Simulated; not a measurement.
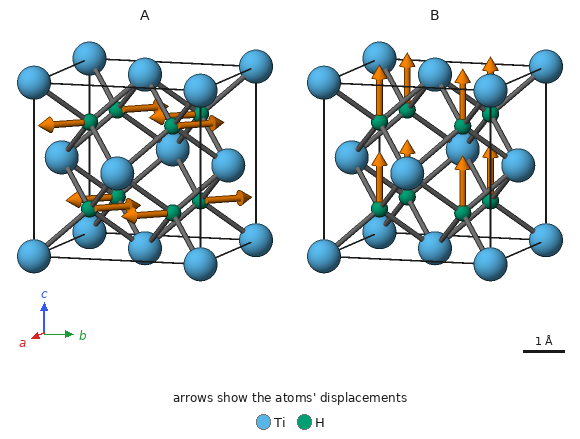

Modes of crystalline TiH$_{2}$ relaxed at 10 GPa, space group Fm-3m (No. 225), at the zone centre (one member of each degenerate set). The orange arrows give the relative displacements of the atoms. A ball-and-stick model of the conventional cell (4 times the calculation's cell), seen slightly off an axis. Lengths and directions refer to the drawn axes.

Theory: DFT PBEsol, scalar-relativistic, plane waves, PAW.

The frequencies depend somewhat on the k-mesh and the smearing.

Question: Give the symmetry species and the selection rules of each.

Answer: A is T₂g, Raman-active by symmetry (1396 cm⁻¹). B is T₁u, infrared-active by symmetry (1250 cm⁻¹). The crystal has a centre of inversion, so no mode is both. In a metal the free carriers screen the infrared response.

Timing: the PBEsol phonon run behind this took 1.7 min of wall time on one thread of Arm Neoverse V2, with a peak memory of 1.1 GiB. The host was shared, and the program was a development build.
